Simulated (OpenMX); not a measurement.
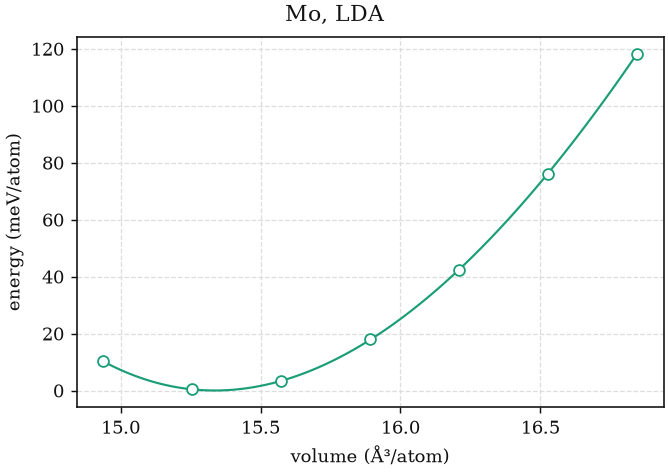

Energy against volume for Mo, space group Im-3m (No. 229).

A third-order Birch–Murnaghan fit gives V0 = 15.34 Å³/atom, B0 = 302 GPa and B′ = 4.4. The energy is 10 meV/atom at volume 14.94 Å³/atom and 118 meV/atom at 16.85 Å³/atom; the lowest computed point is at volume 15.26 Å³/atom (0 meV/atom), in a single well.

Calculation (OpenMX 3.8.5): DFT in numerical atomic orbitals with pseudopotentials, no spin polarisation; energies at scaled volumes of the given cell, shape and fractions fixed, counted from the fit's minimum, third-order Birch-Murnaghan fit. Level: LDA.

- k mesh: 13×13×13
- occupations: Fermi–Dirac
- smearing width: 0.05 eV
- potentials: OpenMX 2013 LDA set
- program settings: basis standard, basis files Mo Mo7.0-s3p2d2, grid cutoff 5442.28 eV, grid points 27-27-27

Cell as given: a = 2.743 Å, b = 2.743 Å, c = 2.743 Å, α = 109.47°, β = 109.47°, γ = 109.47°; 1 atom.

Cost: 7 of the runs behind this (LDA single point) took 67 to 71 s of wall time each (median 69 s), on one thread of Intel Xeon 6975P-C (Granite Rapids). Launch command: `openmx Mo.dat -nt 1 > Mo.std`. The hosts were shared with other jobs.
